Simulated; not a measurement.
Run report: Ti, geometry relaxation (part 3 of 3)

Ti (slab, 15 atoms in the cell); DFT r2SCAN, scalar-relativistic, plane waves, PAW, no spin polarisation; cutoff 500 eV, 11×5×1 k-mesh, Gaussian smearing of 0.1 eV. The structure derives from an entry of the Crystallography Open Database. It belongs to a series of runs on one base structure; here: (2 1 0) slab, atoms relaxed.

Geometry of the input (Å; fractional positions):
```
3.2518  0.0000  0.0000
0.0000  7.2712  0.0000
0.0000  0.0000  25.1797
Ti 0.5000  0.7000  0.2979
Ti 0.0000  0.4000  0.3267
Ti 0.5000  0.1000  0.3556
Ti 0.0000  0.8000  0.3845
Ti 0.5000  0.5000  0.4134
Ti 0.0000  0.2000  0.4422
Ti 0.5000  0.9000  0.4711
Ti 0.0000  0.6000  0.5000
Ti 0.5000  0.3000  0.5289
Ti 0.0000  0.0000  0.5578
Ti 0.5000  0.7000  0.5866
Ti 0.0000  0.4000  0.6155
Ti 0.5000  0.1000  0.6444
Ti 0.0000  0.8000  0.6733
Ti 0.5000  0.5000  0.7021
```

**Output, continued**
```
  k-point 17: bands = ["-55.4217", "-55.4214", "-55.3704", "-55.3704", "-55.2055", "-55.1836", "-55.1736", "-55.1736", "-55.1715", "-54.9798", "-54.9787", "-54.9530", "-54.9523", "-54.9255", "-54.9252", "-30.8509", "-30.8459", "-30.8435", "-30.8348", "-30.7785", "-30.7763", "-30.7413", "-30.7397", "-30.7185", "-30.7002", "-30.6659", "-30.6456", "-30.6231", "-30.6177", "-30.6075", "-30.5982", "-30.5592", "-30.5148", "-30.4757", "-30.4521", "-30.4367", "-30.3711", "-30.3507", "-30.3445", "-30.3341", "-30.3237", "-30.2943", "-30.2557", "-30.2487", "-30.2313", "-30.1872", "-30.1532", "-30.1382", "-30.1283", "-30.1237", "-30.1122", "-30.1056", "-30.0721", "-30.0540", "-30.0363", "-30.0195", "-29.9684", "-29.9584", "-29.9230", "-29.9122", "0.8123", "1.0425", "1.1029", "1.2404", "1.3451", "1.4713", "1.5276", "1.5721", "1.7707", "1.8353", "2.0878", "2.2524", "2.5346", "2.6465", "2.6535", "2.7421", "2.7869", "2.8282", "2.8698", "2.9248", "2.9592", "2.9813", "3.0337", "3.1337", "3.1659", "3.2417", "3.2783", "3.4557", "3.5319", "3.5444", "3.5993", "3.7164", "3.8552", "3.9599", "4.1320", "4.1692", "4.2647", "4.3682", "4.4217", "4.4420", "4.5448", "4.5937", "4.6688", "4.9032", "5.0315", "5.1230", "5.1570", "5.3000"]
--- Relaxed structure (9 steps of the walk, 8 accepted, 0 SCFs on fresh bases) ---
  F+E_penalty+E_count = -37558.59199521 eV   max|allowed force component| = 9.452e-3 eV/Å
  atoms:
    - { symbol: Ti, position: [0.5, 0.6514800538812646, 0.31260457353196985] }
    - { symbol: Ti, position: [0.0, 0.36159824449028816, 0.3340740809217763] }
    - { symbol: Ti, position: [0.5, 0.03224981569203639, 0.3499745778375795] }
    - { symbol: Ti, position: [0.0, 0.7655690860070795, 0.3943200850555837] }
    - { symbol: Ti, position: [0.5, 0.46380140395605396, 0.4137389390747459] }
    - { symbol: Ti, position: [0.0, 0.1614351469587385, 0.42852163004243826] }
    - { symbol: Ti, position: [0.5, 0.9150532065569953, 0.4801540240432678] }
    - { symbol: Ti, position: [0.0, 0.6000202289379075, 0.5000066331665317] }
    - { symbol: Ti, position: [0.5, 0.284947004516339, 0.5198428884448096] }
    - { symbol: Ti, position: [0.0, 0.038579027798079465, 0.5714911900325432] }
    - { symbol: Ti, position: [0.5, 0.7362016617453744, 0.5862589733939468] }
    - { symbol: Ti, position: [0.0, 0.4344125152752182, 0.6056692418377843] }
    - { symbol: Ti, position: [0.5, 0.16775994489769216, 0.6500330434937973] }
    - { symbol: Ti, position: [0.0, 0.8383823412100919, 0.6659283295191032] }
    - { symbol: Ti, position: [0.5, 0.5485103180768405, 0.6873817896041229] }
```

**Trajectory as extended XYZ (Å, eV, eV/Å), 9 frames, from step=1 to step=9**
```
15
Lattice="3.2518 0.0000 0.0000 0.0000 7.2712 0.0000 0.0000 0.0000 25.1797" Properties=species:S:1:pos:R:3:forces:R:3 step=1 energy=-37557.55170
Ti    1.6259    5.0899    7.5000    0.0000  -0.0379   0.9073
Ti    0.0000    2.9085    8.2271    0.0000   0.6024   0.2554
Ti    1.6259    0.7271    8.9542    0.0000  -0.3928   0.2257
Ti    0.0000    5.8170    9.6814    0.0000  -0.1405  -0.3279
Ti    1.6259    3.6356   10.4085    0.0000  -0.0801  -0.5120
Ti    0.0000    1.4542   11.1356    0.0000   0.0111  -0.4756
Ti    1.6259    6.5441   11.8627    0.0000   0.1248  -0.1212
Ti    0.0000    4.3627   12.5899    0.0000   0.0000   0.0000
Ti    1.6259    2.1814   13.3170    0.0000  -0.1248   0.1213
Ti    0.0000    0.0000   14.0441    0.0000  -0.0111   0.4756
Ti    1.6259    5.0899   14.7712    0.0000   0.0801   0.5120
Ti    0.0000    2.9085   15.4983    0.0000   0.1405   0.3279
Ti    1.6259    0.7271   16.2255    0.0000   0.3928  -0.2257
Ti    0.0000    5.8170   16.9526    0.0000  -0.6024  -0.2554
Ti    1.6259    3.6356   17.6797    0.0000   0.0379  -0.9074
15
Lattice="3.2518 0.0000 0.0000 0.0000 7.2712 0.0000 0.0000 0.0000 25.1797" Properties=species:S:1:pos:R:3:forces:R:3 step=2 energy=-37558.00134
Ti    1.6259    5.1033    7.6942    0.0000   0.0154   0.1225
Ti    0.0000    2.9821    8.3019    0.0000  -0.0977   0.2412
Ti    1.6259    0.6642    8.9774    0.0000  -0.1414  -0.0119
Ti    0.0000    5.8008    9.6980    0.0000  -0.0195   0.3252
Ti    1.6259    3.6315   10.3494    0.0000   0.1686  -0.1462
Ti    0.0000    1.4637   11.0471    0.0000   0.0717  -0.3348
Ti    1.6259    6.5798   11.8612    0.0000   0.2755   0.0143
Ti    0.0000    4.3627   12.5899    0.0000   0.0000   0.0000
Ti    1.6259    2.1457   13.3185    0.0000  -0.2755  -0.0143
Ti    0.0000   -0.0095   14.1326    0.0000  -0.0716   0.3349
Ti    1.6259    5.0939   14.8303    0.0000  -0.1686   0.1462
Ti    0.0000    2.9247   15.4817    0.0000   0.0196  -0.3252
Ti    1.6259    0.7900   16.2023    0.0000   0.1414   0.0117
Ti    0.0000    5.7434   16.8778    0.0000   0.0978  -0.2413
Ti    1.6259    3.6222   17.4855    0.0000  -0.0154  -0.1225
15
Lattice="3.2518 0.0000 0.0000 0.0000 7.2712 0.0000 0.0000 0.0000 25.1797" Properties=species:S:1:pos:R:3:forces:R:3 step=3 energy=-37558.39193
Ti    1.6259    5.0914    7.8874    0.0000  -0.1540  -0.3264
Ti    0.0000    2.9560    8.4121    0.0000  -0.2200   0.0587
Ti    1.6259    0.5692    8.9128    0.0000   0.0308  -0.0324
Ti    0.0000    5.8168    9.8429    0.0000   0.0143   0.4417
Ti    1.6259    3.6895   10.3405    0.0000   0.1289   0.0034
Ti    0.0000    1.5016   10.8695    0.0000  -0.0769   0.0249
Ti    1.6259    6.7131   11.9461    0.0000   0.2154   0.1255
Ti    0.0000    4.3627   12.5898    0.0000   0.0000   0.0001
Ti    1.6259    2.0123   13.2336    0.0000  -0.2154  -0.1255
Ti    0.0000   -0.0474   14.3102    0.0000   0.0769  -0.0250
Ti    1.6259    5.0360   14.8392    0.0000  -0.1287  -0.0036
Ti    0.0000    2.9087   15.3368    0.0000  -0.0143  -0.4419
Ti    1.6259    0.8850   16.2669    0.0000  -0.0309   0.0324
Ti    0.0000    5.7695   16.7676    0.0000   0.2199  -0.0586
Ti    1.6259    3.6341   17.2923    0.0000   0.1541   0.3265
15
Lattice="3.2518 0.0000 0.0000 0.0000 7.2712 0.0000 0.0000 0.0000 25.1797" Properties=species:S:1:pos:R:3:forces:R:3 step=4 energy=-37558.43009
Ti    1.6259    4.9240    7.9863    0.0000  -0.0129  -0.4806
Ti    0.0000    2.7786    8.4916    0.0000   0.0548  -0.3421
Ti    1.6259    0.4038    8.9180    0.0000   0.0674   0.0112
Ti    0.0000    5.7154    9.9933    0.0000   0.0388   0.0439
Ti    1.6259    3.6070   10.3653    0.0000  -0.1396   0.3395
Ti    0.0000    1.4050   10.8256    0.0000  -0.1999   0.2622
Ti    1.6259    6.7602   12.0563    0.0000  -0.2787  -0.2671
Ti    0.0000    4.3627   12.5899    0.0000  -0.0001  -0.0002
Ti    1.6259    1.9653   13.1234    0.0000   0.2790   0.2667
Ti    0.0000    0.0492   14.3541    0.0000   0.1997  -0.2618
Ti    1.6259    5.1185   14.8144    0.0000   0.1396  -0.3387
Ti    0.0000    3.0101   15.1865    0.0000  -0.0387  -0.0437
Ti    1.6259    1.0504   16.2617    0.0000  -0.0676  -0.0108
Ti    0.0000    5.9469   16.6882    0.0000  -0.0548   0.3419
Ti    1.6259    3.8014   17.1934    0.0000   0.0134   0.4804
15
Lattice="3.2518 0.0000 0.0000 0.0000 7.2712 0.0000 0.0000 0.0000 25.1797" Properties=species:S:1:pos:R:3:forces:R:3 step=5 energy=-37558.54116
Ti    1.6259    4.8459    7.8605    0.0000  -0.1252   0.1307
Ti    0.0000    2.7152    8.4441    0.0000   0.2052  -0.1354
Ti    1.6259    0.3655    8.7927    0.0000  -0.1829   0.0755
Ti    0.0000    5.6822    9.9309    0.0000  -0.0525  -0.1475
Ti    1.6259    3.4915   10.4261    0.0000  -0.1253  -0.0763
Ti    0.0000    1.2511   10.8006    0.0000  -0.0149   0.0782
Ti    1.6259    6.6563   12.1013    0.0000   0.1545  -0.0911
Ti    0.0000    4.3626   12.5897    0.0000   0.0002   0.0004
Ti    1.6259    2.0693   13.0773    0.0000  -0.1553   0.0976
Ti    0.0000    0.2034   14.3794    0.0000   0.0156  -0.0826
Ti    1.6259    5.2338   14.7538    0.0000   0.1255   0.0744
Ti    0.0000    3.0431   15.2490    0.0000   0.0520   0.1466
Ti    1.6259    1.0886   16.3879    0.0000   0.1834  -0.0772
Ti    0.0000    6.0103   16.7354    0.0000  -0.2048   0.1372
Ti    1.6259    3.8798   17.3191    0.0000   0.1246  -0.1305
15
Lattice="3.2518 0.0000 0.0000 0.0000 7.2712 0.0000 0.0000 0.0000 25.1797" Properties=species:S:1:pos:R:3:forces:R:3 step=6 energy=-37558.49504 accepted=F
Ti    1.6259    4.7856    7.8869    0.0000   0.0834  -0.1426
Ti    0.0000    2.6906    8.3894    0.0000  -0.3217   0.1433
Ti    1.6259    0.2359    8.9359    0.0000   0.3218  -0.2981
Ti    0.0000    5.5719    9.9226    0.0000  -0.1583   0.3350
Ti    1.6259    3.4004   10.3826    0.0000   0.1779   0.0821
Ti    0.0000    1.2519   10.8192    0.0000   0.0452  -0.0940
Ti    1.6259    6.7157   12.0133    0.0000  -0.3443   0.1298
Ti    0.0000    4.3660   12.5905    0.0000   0.0027   0.0074
Ti    1.6259    2.0136   13.1802    0.0000   0.3384  -0.1966
Ti    0.0000    0.1973   14.3562    0.0000  -0.0421   0.1464
Ti    1.6259    5.3236   14.7965    0.0000  -0.1861  -0.0823
Ti    0.0000    3.1543   15.2560    0.0000   0.1719  -0.3270
Ti    1.6259    1.2187   16.2360    0.0000  -0.3326   0.3023
Ti    0.0000    6.0344   16.7895    0.0000   0.3223  -0.1470
Ti    1.6259    3.9387   17.2931    0.0000  -0.0785   0.1411
15
Lattice="3.2518 0.0000 0.0000 0.0000 7.2712 0.0000 0.0000 0.0000 25.1797" Properties=species:S:1:pos:R:3:forces:R:3 step=7 energy=-37558.58909
Ti    1.6259    4.7686    7.8686    0.0000   0.0036   0.0192
Ti    0.0000    2.6609    8.4123    0.0000  -0.0002   0.0198
Ti    1.6259    0.2733    8.8145    0.0000  -0.0379   0.0067
Ti    0.0000    5.5976    9.9296    0.0000  -0.0211  -0.0331
Ti    1.6259    3.4062   10.4167    0.0000  -0.0224  -0.0211
Ti    0.0000    1.2022   10.7937    0.0000   0.0099  -0.0038
Ti    1.6259    6.6628   12.0781    0.0000   0.0123   0.0408
Ti    0.0000    4.3636   12.5906    0.0000  -0.0045  -0.0037
Ti    1.6259    2.0621   13.1016    0.0000  -0.0099  -0.0360
Ti    0.0000    0.2512   14.3870    0.0000  -0.0076  -0.0059
Ti    1.6259    5.3189   14.7631    0.0000   0.0248   0.0224
Ti    0.0000    3.1280   15.2492    0.0000   0.0208   0.0368
Ti    1.6259    1.1813   16.3646    0.0000   0.0386  -0.0034
Ti    0.0000    6.0647   16.7675    0.0000  -0.0011  -0.0196
Ti    1.6259    3.9570   17.3109    0.0000  -0.0053  -0.0191
15
Lattice="3.2518 0.0000 0.0000 0.0000 7.2712 0.0000 0.0000 0.0000 25.1797" Properties=species:S:1:pos:R:3:forces:R:3 step=8 energy=-37558.59166
Ti    1.6259    4.7301    7.8644    0.0000   0.0046   0.0305
Ti    0.0000    2.6242    8.4111    0.0000   0.0018   0.0015
Ti    1.6259    0.2283    8.8097    0.0000  -0.0090  -0.0083
Ti    0.0000    5.5601    9.9293    0.0000   0.0118  -0.0183
Ti    1.6259    3.3662   10.4201    0.0000  -0.0053  -0.0118
Ti    0.0000    1.1661   10.7864    0.0000   0.0148   0.0095
Ti    1.6259    6.6540   12.0938    0.0000  -0.0123  -0.0081
Ti    0.0000    4.3627   12.5897    0.0000   0.0012   0.0016
Ti    1.6259    2.0721   13.0872    0.0000   0.0111   0.0014
Ti    0.0000    0.2879   14.3931    0.0000  -0.0133  -0.0045
Ti    1.6259    5.3590   14.7590    0.0000   0.0054   0.0135
Ti    0.0000    3.1658   15.2508    0.0000  -0.0142   0.0171
Ti    1.6259    1.2259   16.3696    0.0000   0.0088   0.0083
Ti    0.0000    6.1009   16.7679    0.0000  -0.0018   0.0001
Ti    1.6259    3.9953   17.3158    0.0000  -0.0034  -0.0327
15
Lattice="3.2518 0.0000 0.0000 0.0000 7.2712 0.0000 0.0000 0.0000 25.1797" Properties=species:S:1:pos:R:3:forces:R:3 step=9 energy=-37558.59200
Ti    1.6259    4.7371    7.8713    0.0000   0.0013  -0.0079
Ti    0.0000    2.6293    8.4119    0.0000  -0.0036   0.0063
Ti    1.6259    0.2345    8.8123    0.0000   0.0054  -0.0025
Ti    0.0000    5.5666    9.9289    0.0000  -0.0027   0.0029
Ti    1.6259    3.3724   10.4178    0.0000  -0.0002  -0.0005
Ti    0.0000    1.1738   10.7901    0.0000  -0.0007  -0.0052
Ti    1.6259    6.6536   12.0901    0.0000   0.0089   0.0048
Ti    0.0000    4.3629   12.5900    0.0000  -0.0006  -0.0011
Ti    1.6259    2.0719   13.0895    0.0000  -0.0089  -0.0037
Ti    0.0000    0.2805   14.3900    0.0000   0.0001   0.0028
Ti    1.6259    5.3531   14.7618    0.0000   0.0004   0.0006
Ti    0.0000    3.1587   15.2506    0.0000   0.0036  -0.0018
Ti    1.6259    1.2198   16.3676    0.0000  -0.0055   0.0025
Ti    0.0000    6.0961   16.7679    0.0000   0.0039  -0.0068
Ti    1.6259    3.9883   17.3081    0.0000  -0.0016   0.0095
```

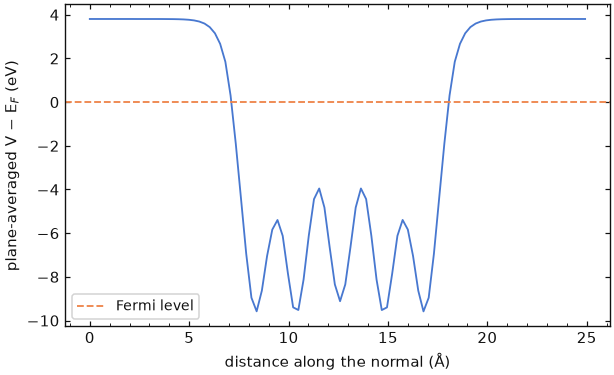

*Plane average of the electrostatic potential energy of an electron across the cell, from the Fermi level.*

The vacuum level lies 3.81 eV above the Fermi level.

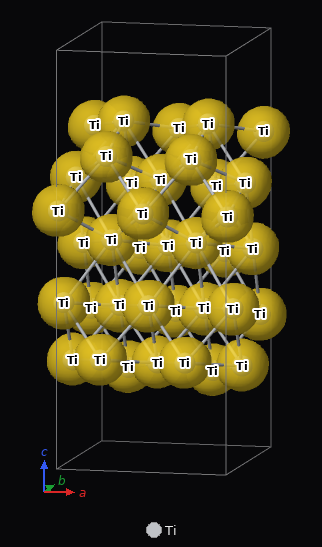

*Isosurface of the valence charge density (pseudo) at 0.4 e/Å³ (yellow), seen at an oblique angle. Sticks mark near contacts.*

At this value the density breaks into separate islands; it holds about 75 % of the electrons treated as valence (semicore included). It is pinched off along the Ti–Ti (2.69 Å), Ti–Ti (2.73 Å), Ti–Ti (2.77 Å) and Ti–Ti (2.85 Å) contacts. On the grid the lowest density along these lines, outside the cores, is 0.23 e/Å³ (Ti–Ti, 2.69 Å), 0.22 e/Å³ (Ti–Ti, 2.73 Å), 0.21 e/Å³ (Ti–Ti, 2.77 Å) and 0.18 e/Å³ (Ti–Ti, 2.85 Å). The fields are those of the smooth PAW valence density.

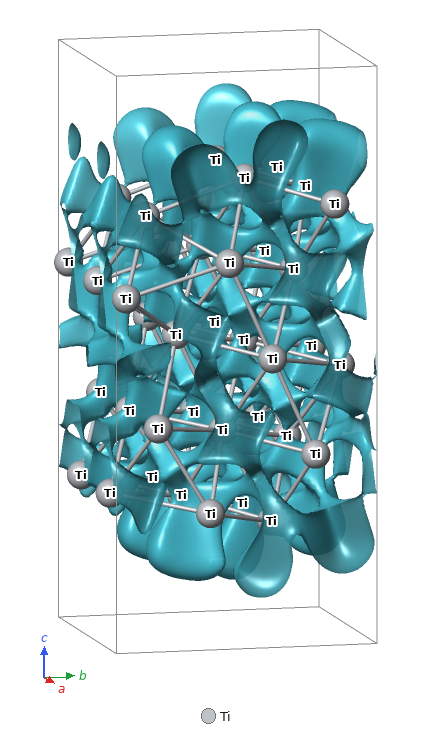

*Isosurface of the ELF at 0.5 (cyan), seen slightly off an axis. Core shells and regions of very low density are left out. Sticks mark near contacts.*

Values along some short contacts: Ti–Ti (2.69 Å): the ELF is about 0.15 at the midpoint; no shared electron pair. Ti–Ti (2.73 Å): the ELF is about 0.15 at the midpoint (no localised pair between them).

**Key numbers**

```tsv
quantity	value
outcome	converged
electrons treated	180
free energy	−37558.5920 eV
work function, top face	3.81 eV
work function, bottom face	3.81 eV
Fermi energy	3.739 eV
gap on the k-point mesh	none (metallic)
final volume	595.36 Å³
work function (upper face)	3.81 eV
largest force (length of the vector) at the end	0.010 eV/Å
wall time	4.4 min (CPU time 17 min)
peak memory	3.5 GiB
```

**Notes**

The program warns: the exchange-correlation potential is rough where the density is thin.

Hardware used: 4 threads of AMD EPYC 9R45 (Zen 5). The host was shared, and the program was a development build.
